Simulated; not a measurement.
Here is a crystal structure:

```xyz
4
Lattice="4.7854 0.0000 0.0000 0.0000 4.7854 0.0000 0.0000 0.0000 6.6348" Properties=species:S:1:pos:R:3 pbc="T T T"
In    0.0000    0.0000    0.0000
Sb    2.3927    0.0000    1.6587
In    2.3927    2.3927    3.3174
Sb    0.0000    2.3927    4.9761
```

Question: Describe what this structure looks like.

Answer: Its composition is InSb. It takes space group I-4m2 (No. 119) on a body-centred tetragonal lattice. The cell comprises 2 formula units: 2 In, 2 Sb. Each In atom has four Sb in a tetrahedral arrangement at 2.91 Å around it. Sb bonds to four In in a tetrahedral arrangement at 2.91 Å. The bonds build a three-dimensional framework.

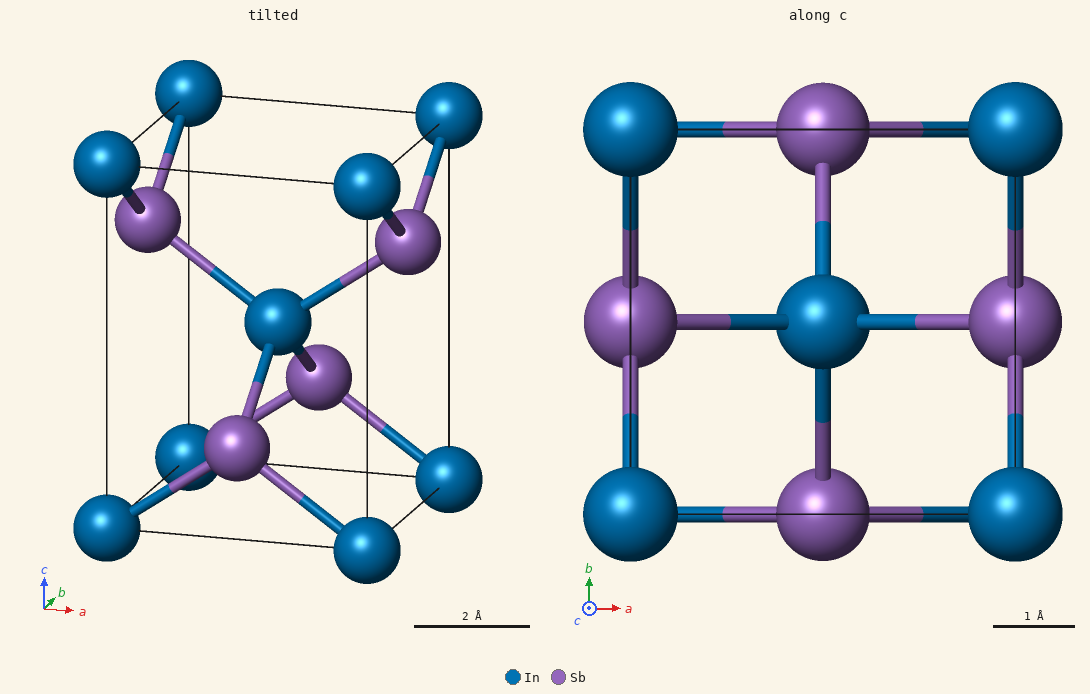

The crystal in a ball-and-stick representation, seen slightly off an axis and along the c axis. The edges of the conventional unit cell are marked.

Origin of the cell: a structure as deposited in the Crystallography Open Database. The cell was then strained or its atoms displaced on purpose. A calculation with the program used it as input.

Timing: the PBE single point behind this (2 atoms in its input) took 51 s of wall time on one thread of Arm Neoverse V1, with a peak memory of 0.72 GiB. The command was `dft run input.yaml --threads 1 --pin off --max-ram 2560MiB --backend cpu --events-out ev --progress --plain --runs-dir out`. The host was shared, and the program was a development build.
